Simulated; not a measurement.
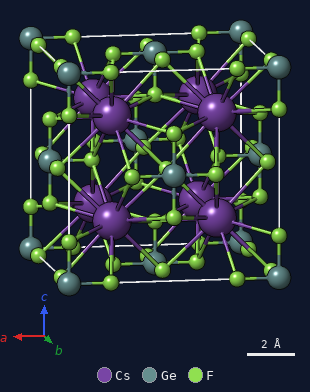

Solid Cs2GeF6 (built on the measured structure type), before the relaxation. A ball-and-stick model of the conventional cell (4 times the calculation's cell), seen from a free direction. Lengths and directions refer to the drawn axes.

Level of theory: DFT, r2SCAN, plane waves, PAW.

The input:
```yaml
crystal:
  lattice:
    - [0.0, 4.6026312213, 4.6026312213]
    - [4.6026312213, 0.0, 4.6026312213]
    - [4.6026312213, 4.6026312213, 0.0]
  atoms:
    - { symbol: Cs, position: [0.25, 0.25, 0.25] }
    - { symbol: Cs, position: [0.75, 0.75, 0.75] }
    - { symbol: Ge, position: [0.0, 0.0, 0.0] }
    - { symbol: F, position: [0.8004597862, 0.1995402138, 0.1995402138] }
    - { symbol: F, position: [0.1995402138, 0.8004597862, 0.1995402138] }
    - { symbol: F, position: [0.1995402138, 0.8004597862, 0.8004597862] }
    - { symbol: F, position: [0.8004597862, 0.1995402138, 0.8004597862] }
    - { symbol: F, position: [0.1995402138, 0.1995402138, 0.8004597862] }
    - { symbol: F, position: [0.8004597862, 0.8004597862, 0.1995402138] }
kpoints:
  mp_grid: { grid: [4, 4, 4] }
hamiltonian:
  xc: r2scan
scf:
  occupations: { method: fermi_dirac, width: 0.02 }
relax:
  f_tol: 0.005
  cell: {}
output:
  write_density: true
  write_potential: true
  elf: true
  volumetric_format: npy
```

Command:
```bash
dft run input.yaml --threads 2 --pin off --max-ram 20275MiB --backend cpu --events-out ev --progress --plain --runs-dir out
```

> What does the optimiser find from here?

The largest moves relative to the cell, 0.016 Å, are those of F4, F5, F6, F7, F8 and F9. F8 goes along +c. Cs and Ge stay in place. Cell: a = b = c 9.205 → 8.979 Å (−2.5 %). Volume −7.2 %. Near-neighbour distances that change, for instance: Cs1–F4 3.288 → 3.205 Å, Ge3–F4 1.837 → 1.807 Å. The space group stays Fm-3m (No. 225). The energy falls by 11.4 meV per atom in 3 accepted moves (4 points after the start). The largest force component goes from 0.62 to 0.0011 eV/Å. The pressure goes from −2.88 to 0.02 GPa. The SCF was repeated once at an unchanged geometry on a basis and grid sized afresh for the cell, which shifted the energy by 0.9 meV per atom at most.

The end point in the same view:

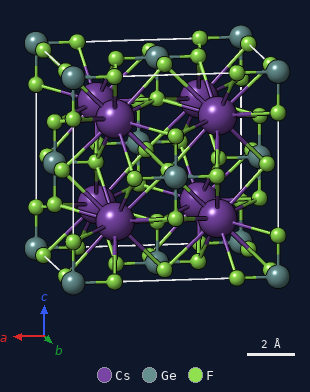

Run time: the r2SCAN relaxation behind this (9 atoms in its input) took 17 s of wall time on 2 threads of AMD EPYC 7R13 (Zen 3), with a peak memory of 1.2 GiB. The host was shared with other jobs. The program was a development build.
